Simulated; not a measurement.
ScAl₁₄N₁₆ (cell with a defect)

The calculation's input:

```
crystal:
  lattice:
    - [-4.4031742015, -4.4031742015, 4.4031742015]
    - [4.4031742015, -4.4031742015, -4.4031742015]
    - [4.4031742015, 4.4031742015, 4.4031742015]
  atoms:
    - { symbol: Sc, position: [0.25, 0.0, 0.75], spin: 1.0 }
    - { symbol: Al, position: [0.5, 0.75, 0.75] }
    - { symbol: Al, position: [0.25, 0.75, 0.0] }
    - { symbol: Al, position: [0.0, 0.75, 0.25] }
    - { symbol: Al, position: [0.75, 0.0, 0.25] }
    - { symbol: Al, position: [0.5, 0.0, 0.5] }
    - { symbol: Al, position: [0.0, 0.25, 0.75] }
    - { symbol: Al, position: [0.75, 0.5, 0.75] }
    - { symbol: Al, position: [0.5, 0.5, 0.0] }
    - { symbol: Al, position: [0.25, 0.5, 0.25] }
    - { symbol: Al, position: [0.0, 0.5, 0.5] }
    - { symbol: Al, position: [0.75, 0.75, 0.5] }
    - { symbol: Al, position: [0.75, 0.25, 0.0] }
    - { symbol: Al, position: [0.5, 0.25, 0.25] }
    - { symbol: Al, position: [0.25, 0.25, 0.5] }
    - { symbol: "N", position: [0.25, 0.75, 0.75] }
    - { symbol: "N", position: [0.0, 0.75, 0.0] }
    - { symbol: "N", position: [0.5, 0.5, 0.75] }
    - { symbol: "N", position: [0.25, 0.5, 0.0] }
    - { symbol: "N", position: [0.0, 0.5, 0.25] }
    - { symbol: "N", position: [0.75, 0.75, 0.25] }
    - { symbol: "N", position: [0.5, 0.75, 0.5] }
    - { symbol: "N", position: [0.0, 0.0, 0.75] }
    - { symbol: "N", position: [0.75, 0.25, 0.75] }
    - { symbol: "N", position: [0.5, 0.25, 0.0] }
    - { symbol: "N", position: [0.25, 0.25, 0.25] }
    - { symbol: "N", position: [0.0, 0.25, 0.5] }
    - { symbol: "N", position: [0.75, 0.5, 0.5] }
    - { symbol: "N", position: [0.75, 0.0, 0.0] }
    - { symbol: "N", position: [0.5, 0.0, 0.25] }
    - { symbol: "N", position: [0.25, 0.0, 0.5] }
basis:
  ecutwfc: 420
  xc_grid: 2
kpoints:
  mp_grid: { grid: [2, 2, 2], shift: [0.5, 0.5, 0.5] }
hamiltonian:
  xc: pbe
scf:
  occupations: { method: gaussian, width: 0.02 }
output:
  forces: true
  stress: false
  eigenvalues: true
  populations: true
  write_density: true
  write_potential: true
  elf: true
  volumetric_format: npy
magnetization:
  spin_polarized: true
relax:
  adjacent_minimum: "off"
  f_tol: 0.02
  max_steps: 60
```

Command:

```sh
dft run input.yaml --threads 4 --pin off --max-ram 8192MiB --backend cpu --events-out ev --progress --plain --runs-dir out
```

The fields are those of the relaxed geometry.

Spin-polarised.

Theory: DFT PBE, scalar-relativistic, plane waves, PAW.

Core electrons are frozen (PAW), and the valence fields are smoothed inside the atomic spheres.

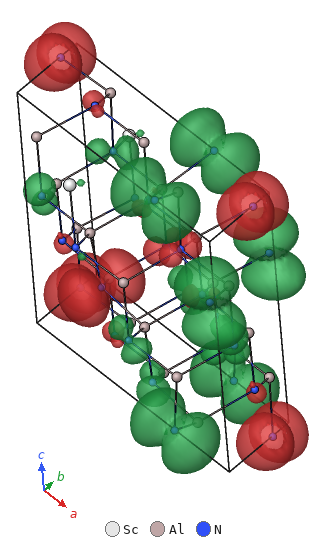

Figure 1. Isosurfaces of the spin density at +0.02 (green) and −0.02 e/Å³ (red), seen slightly off an axis. Sticks mark near contacts.

Describe the spin distribution.

The largest spin moments sit on N: +0.4 μB (×2) and −0.3 μB (×2) in one cell of 31 atoms: ferrimagnetic (opposed moments on unlike sites) in this solution. The cell of the calculation (31 atoms) carries 0.5 μB of net spin moment.

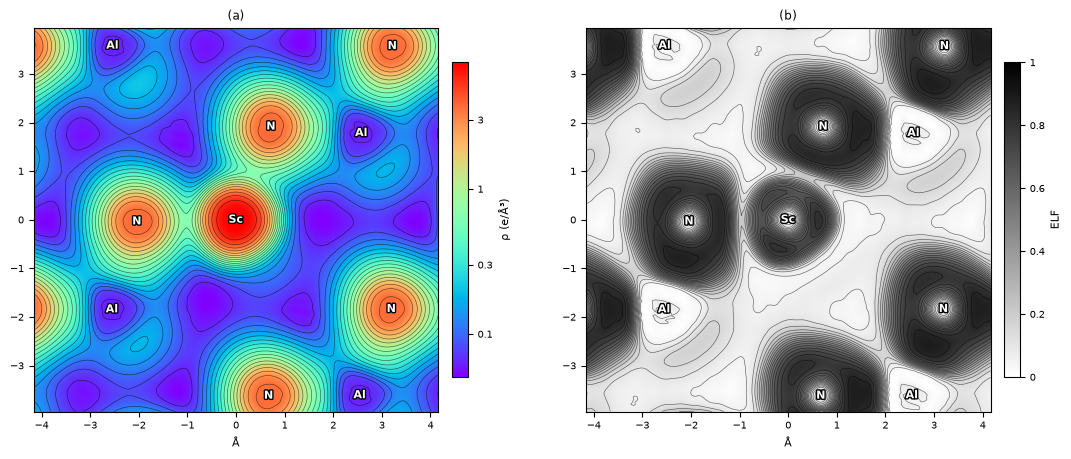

Figure 2. (a) valence pseudo-density; (b) electron localisation function on the (101̄) plane of the calculation cell.

Read the bonding off the picture.

The plane passes through Sc, Al and N nuclei.
Al–N (1.87 Å): ρ is about 0.69 e/Å³ halfway; the ELF peaks at about 0.85 in the valence shell of N, 0.7 Å from its nucleus, and is about 0.85 at the midpoint.
Sc–N (2.04 Å): ρ is about 0.65 e/Å³ halfway; the ELF peaks at about 0.85 in the valence shell of N, 0.6 Å from its nucleus, and is about 0.25 at the midpoint (no localised pair shows between them).
Al–N (1.88 Å): ρ is about 0.7 e/Å³ halfway; the ELF peaks at about 0.90 in the valence shell of N, 0.7 Å from its nucleus, and is about 0.90 at the midpoint.

Between the atoms the lowest density in this plane is 0.05 e/Å³.
The features right at Sc lie inside the PAW spheres, where the map follows smoothed inner orbitals and isn't to be read closely.

Does the calculation give a band gap?

It is metallic or semimetallic at this level of theory: no gap opens.

Cost: a run of the PBE relaxation behind this (31 atoms in its input) took 1.7 min (wall time) on 4 threads of Arm Neoverse N1, with a peak memory of 1 GiB. The host was shared, and the program was a development build.
